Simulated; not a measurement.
A series of calculations on B$_{2}$W

### Relaxation

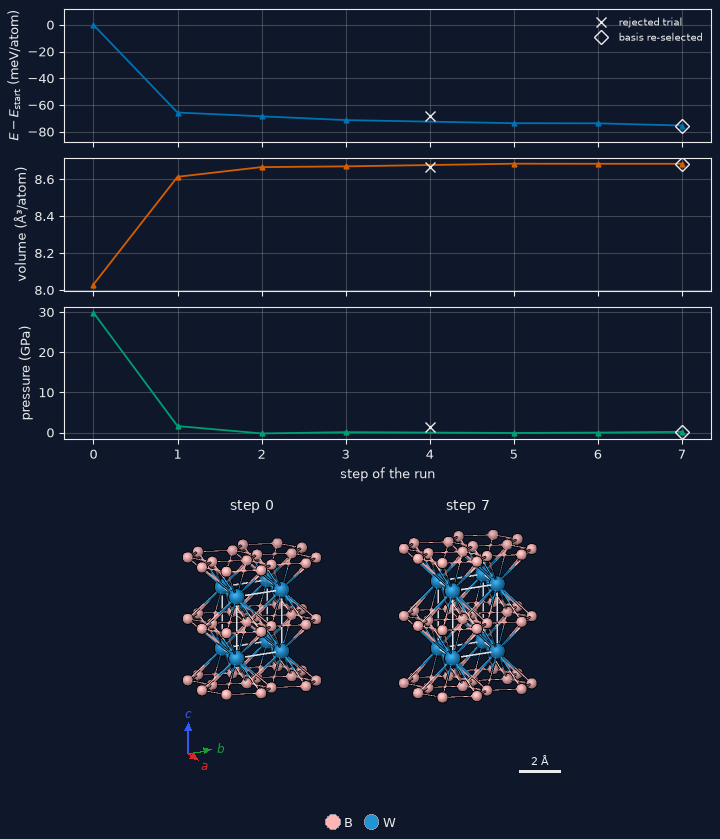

First and last geometry of a relaxation of a crystal of B2W (set up in P6/mmm) (coarse preliminary run), with the history of the run. The picture is a ball-and-stick view of the cell of the calculation, seen slightly off an axis.

Level of theory: DFT PBEsol, scalar-relativistic, plane waves, PAW.

Input
```yaml
crystal:
  lattice:
    - [3.0200014205, 0.0, 0.0]
    - [-1.5100007103, 2.6153979496, 0.0]
    - [0.0, 0.0, 3.05]
  atoms:
    - { symbol: B, position: [0.3333333333, 0.6666666667, 0.5] }
    - { symbol: B, position: [0.6666666667, 0.3333333333, 0.5] }
    - { symbol: W, position: [0.0, 0.0, 0.0] }
basis:
  ecutwfc: 420
kpoints:
  mp_grid: { grid: [6, 6, 6] }
hamiltonian:
  xc: pbesol
scf:
  occupations: { method: gaussian, width: 0.1 }
output:
  forces: true
  stress: true
  eigenvalues: true
relax:
  adjacent_minimum: "off"
  f_tol: 0.05
  max_steps: 80
  cell: { stress_tol: 0.5 }
```

Command:
```bash
dft run input.yaml --threads 1 --pin off --max-ram 2560MiB --backend cpu --events-out ev --progress --plain --runs-dir out
```

**Did the run converge, and what did it change?**

It converged. Over 5 accepted moves (7 points after the start) the energy falls by 75.3 meV per atom. All forces vanish by symmetry, so only the cell relaxes. The pressure goes from 29.88 to 0.18 GPa. The line search rejected the trial step at point 4 of the run, counted from 0. The SCF was repeated once at an unchanged geometry on a basis and grid sized afresh for the cell, which shifted the energy by 1.7 meV per atom at most. No atom moves by more than 0.005 Å relative to the cell. The drawn cell changes as follows: a = b 3.020 → 3.004 Å (−0.5 %), c 3.050 → 3.335 Å (+9.3 %); the volume changes by +8.1 %. Near-neighbour distances that change, for instance: W3–W3 3.050 → 3.335 Å, B1–W3 2.316 → 2.406 Å, W3–W3 (another image) 3.020 → 3.004 Å, B1–B2 1.744 → 1.734 Å. The space group stays P6/mmm (No. 191).

```
step  E − E(0), meV/atom  pressure, GPa  volume, Å³/atom                      note
   0                0.00          29.88            8.030                          
   1              -65.60           1.62            8.613                          
   2              -68.44          -0.21            8.666                          
   3              -71.26           0.10            8.670                          
   4              -68.53           1.40            8.667                  rejected
   5              -73.60          -0.09            8.684                          
   6              -73.68           0.00            8.684                          
   7              -75.34           0.18            8.684  same geometry, new basis
```

### Relaxation

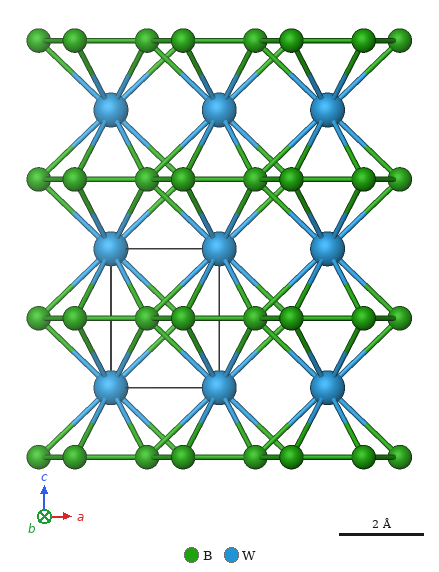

This is the input geometry for a relaxation of crystalline B2W (set up in P6/mmm). Style: ball-and-stick. Shown: the cell of the calculation, repeated 2 × 1 × 2 with one cell outlined, along the b axis.

Theory: DFT PBEsol, scalar-relativistic, plane waves, PAW.

Input file:
```yaml
crystal:
  lattice:
    - [3.0035005268, 0.0, 0.0]
    - [-1.5017502634, 2.6011077565, 0.0]
    - [0.0, 0.0, 3.3346183868]
  atoms:
    - { symbol: B, position: [0.3333333333, 0.6666666667, 0.5] }
    - { symbol: B, position: [0.6666666667, 0.3333333333, 0.5] }
    - { symbol: W, position: [0.0, 0.0, 0.0] }
basis:
  ecutwfc: 420
kpoints:
  mp_grid: { grid: [18, 18, 12] }
hamiltonian:
  xc: pbesol
scf:
  occupations: { method: gaussian, width: 0.1 }
output:
  forces: true
  stress: true
  eigenvalues: true
relax:
  adjacent_minimum: "off"
  f_tol: 0.005
  max_steps: 80
  cell: { stress_tol: 0.05 }
```

Command:
```bash
dft run input.yaml --threads 1 --pin off --max-ram 2560MiB --backend cpu --events-out ev --progress --plain --runs-dir out
```

Question: Predict the outcome.

Answer: The atoms keep their places relative to the cell (all moves are under 0.005 Å). The volume changes by −0.1 %, with a = b 3.004 → 3.010 Å (+0.2 %), c 3.335 → 3.317 Å (−0.5 %). Near-neighbour distances that change, for instance: W3–W3 3.004 → 3.010 Å. The space group stays P6/mmm (No. 191). Over 3 accepted moves (4 points after the start) the energy falls by 0.2 meV per atom. All forces vanish by symmetry, so only the cell relaxes. Pressure: −0.17 GPa at the start and 0.01 GPa at the end. At 1 point the geometry stayed and the basis and grid were re-selected for the new cell (energy shift of less than 0.05 meV per atom at most each time). The run took 18 s on 1 thread of Oxide Virtual Turin-like Processor (Zen 5), with other jobs on the host, peak memory 0.44 GiB.

### A change

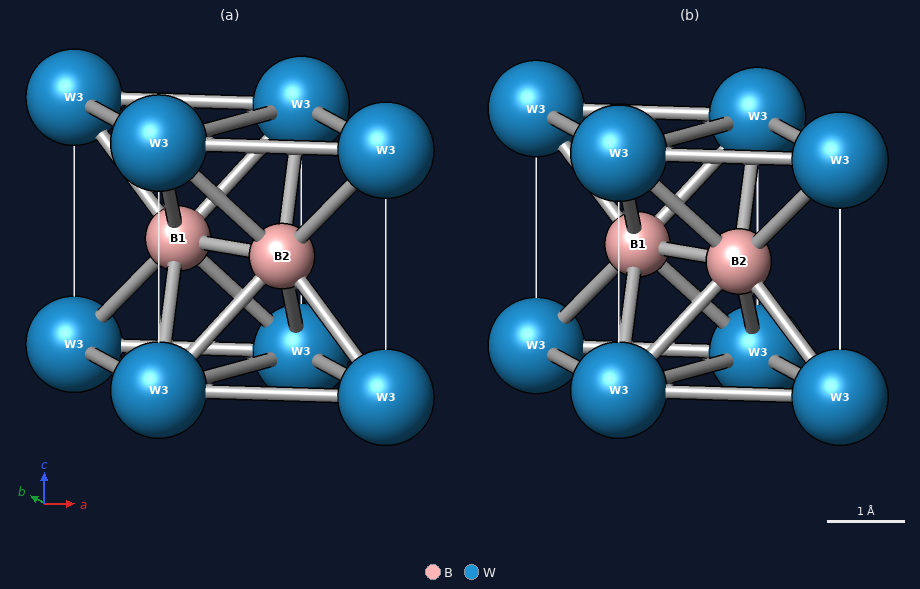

Left: a crystal of B2W (set up in P6/mmm). Right: the same structure after one change, at the same scale. A ball-and-stick model of the cell of the calculation, seen slightly off an axis.

All numbers below come from an electronic-structure code, DFT PBEsol, scalar-relativistic, plane waves, PAW. Set-up: plane-wave cutoff 420 eV; k-point mesh 18 × 18 × 12; occupations gaussian; smearing width 0.1 eV; no spin polarisation.

### What distinguishes the right structure from the left one?

The volume is changed by −9.0 %. The cell's shape and the atoms are relaxed at that volume.

### What does the change do?

It costs 86.8 meV per atom. The pressure goes from 0.0 to 38.6 GPa. The volume changes by −9.0 %, with a = b 3.010 → 2.932 Å (−2.6 %), c 3.317 → 3.181 Å (−4.1 %). No atom moves by more than 0.005 Å relative to the cell. Some distances before and after: B–W 2.402 → 2.323 Å, W–W 3.010 → 2.932 Å, B–B 1.738 → 1.693 Å. The space group stays P6/mmm (No. 191).
